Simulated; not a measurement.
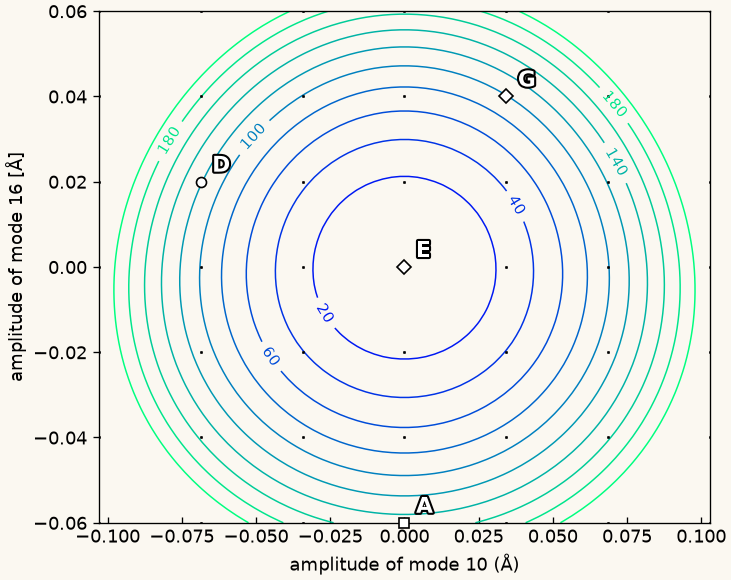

MoS2 (P6_3/mmc, No. 194; 6 atoms in the cell). The energy is mapped over two normal modes frozen in (zone-centre modes of the 6-atom cell of this scan). Coordinates scanned: (1) amplitude of mode 10 (299 cm⁻¹), largest displacement; (2) amplitude of mode 16 (430 cm⁻¹), largest displacement. Nothing is relaxed (the cell and all other modes fixed). The grid has 7 × 7 points; 28 points were computed and 21 follow by symmetry. Points are written as (first, second). All energies are given in meV per cell relative to the lowest grid point. Method: DFT LDA+D3(BJ), scalar-relativistic, plane waves, PAW. Settings: cutoff 420 eV, k-mesh 12×12×4 in the order of the run's cell vectors, gaussian smearing 0.05 eV, no spin polarisation.

In the figure: contour lines labelled in meV (none above 200), dots at the grid points, lettered points. Between grid points the surface is interpolated.

Question: Is G the lowest point of the computed grid?

Answer: No. G lies 99 meV above the lowest grid point, which is at (0.000 Å, 0.00 Å).

Question: What kind of point is each of D, E, G: minimum, saddle, maximum or slope?

Answer: D: on a slope; E: minimum; G: on a slope. (In these two coordinates alone; a stationary point may lie a little off the grid point.)

Question: Rank the lettered points by energy, lowest first.

Answer: E (0 meV), G (99 meV), D (122 meV), A (150 meV).

PAW datasets: the set soft_1.

Timing: the run behind this (6 atoms in its input) took 12 min (wall time) on 2 threads of Arm Neoverse N1. Command: `dft run input.yaml --threads 2 --pin off --max-ram 4096MiB --backend cpu --events-out ev --progress --plain --runs-dir out`. The host was shared, so the time is rough. The program was a development build.
